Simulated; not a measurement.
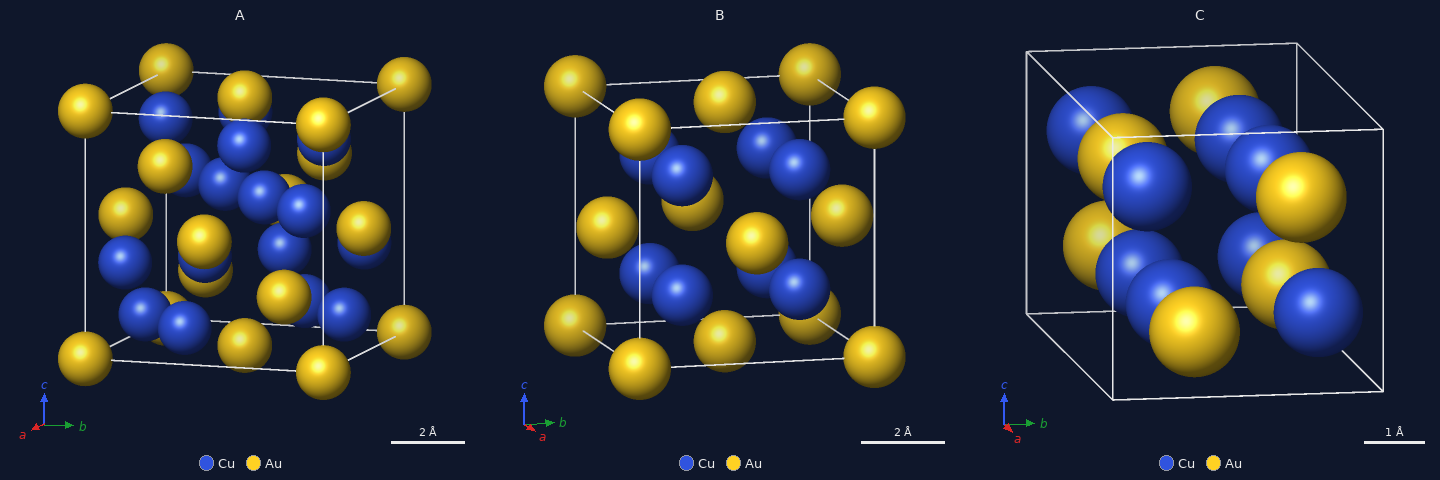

Three structures of Cu₂Au, each relaxed to rest (conventional cells in solid outline, small ones repeated, each panel with its own scale). Method: DFT PBE, scalar-relativistic, plane waves, PAW, without spin polarisation.

Question: What are the structures shown?

Answer: A: cubic Laves phase (C15, MgCu₂ type), Fd-3m; B: antifluorite, Fm-3m; C: 12 atoms a cell on a base-centred orthorhombic lattice, Cmcm.

Question: Which of these is lowest in energy, and how far above it do the others lie?

Answer: C, then A (+45 meV/atom) and B (+303 meV/atom), energies at zero smearing.

Question: Collect the results in a table.

Answer:
| panel | structure | E − E(lowest) (meV/atom) | volume (Å³/atom) | gap (eV) |
| --- | --- | --- | --- | --- |
| C | Cmcm | 0 | 14.1 | metal |
| A | Fd-3m | 45 | 14.0 | metal |
| B | Fm-3m | 303 | 17.3 | metal |

Some of these may be structure types tried for this composition rather than known phases, and the most stable form need not be among them. Gaps are taken on the k-mesh, the band path or extra points of each run.

Time and hardware: 3 timed runs behind this (PBE cell relaxation; inputs of 3 to 6 atoms) took 30 s to 8.5 min of wall time each, on one thread of Arm Neoverse V1 or Intel Xeon Platinum 8488C (Sapphire Rapids). The hosts were shared, so the times are rough. The program was a development build.
